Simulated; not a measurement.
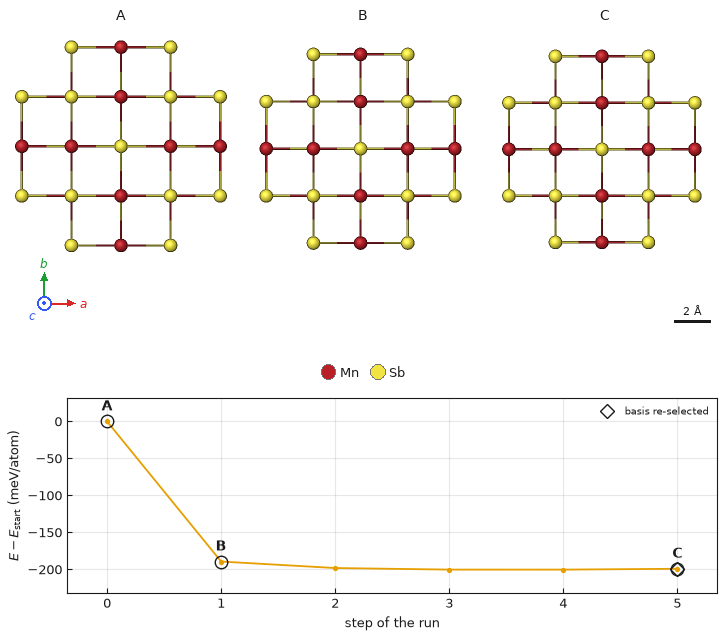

Frames of a relaxation of crystalline MnSb (set up in Fm-3m), marked on the history of the run. A ball-and-stick model of the conventional cell (4 times the calculation's cell), seen along the c axis. Lengths and directions refer to the drawn axes.

Case: no spin polarisation.

Computed with DFT PBE, scalar-relativistic, plane waves, PAW. Set-up: plane-wave cutoff 420 eV; k-point mesh 14 × 14 × 14; occupations gaussian; smearing width 0.1 eV; no spin polarisation; cell and atoms relaxed; force threshold 0.01 eV/Å; at most 60 steps.

Q: Describe the path.

A: No atom moves by more than 0.005 Å relative to the cell. The volume changes by −17.4 %, with a = b = c 5.590 → 5.244 Å (−6.2 %). Among the contacts that change: Mn–Sb 2.795 → 2.622 Å. The space group stays Fm-3m (No. 225). Over 4 accepted moves (5 points after the start) the energy falls by 199 meV per atom. All forces vanish by symmetry, so only the cell relaxes. Pressure: −13.99 GPa at the start and 0.00 GPa at the end. The SCF was repeated once at an unchanged geometry on a basis and grid sized afresh for the cell, which shifted the energy by 1.1 meV per atom at most. Energy changes below include the shifts from bases selected anew. From step 0 to 1: volume −13.9 %, energy −189 meV per atom. From step 1 to 5: volume −4.1 %, energy −9.8 meV per atom.

Timing: the PBE cell relaxation behind this (2 atoms in its input) took 28 s of wall time on one thread of Arm Neoverse V2, with a peak memory of 0.38 GiB. The command was `dft run input.yaml --threads 1 --pin off --max-ram 2560MiB --backend cpu --events-out ev --progress --plain --runs-dir out`. The host was shared, and the program was a development build.
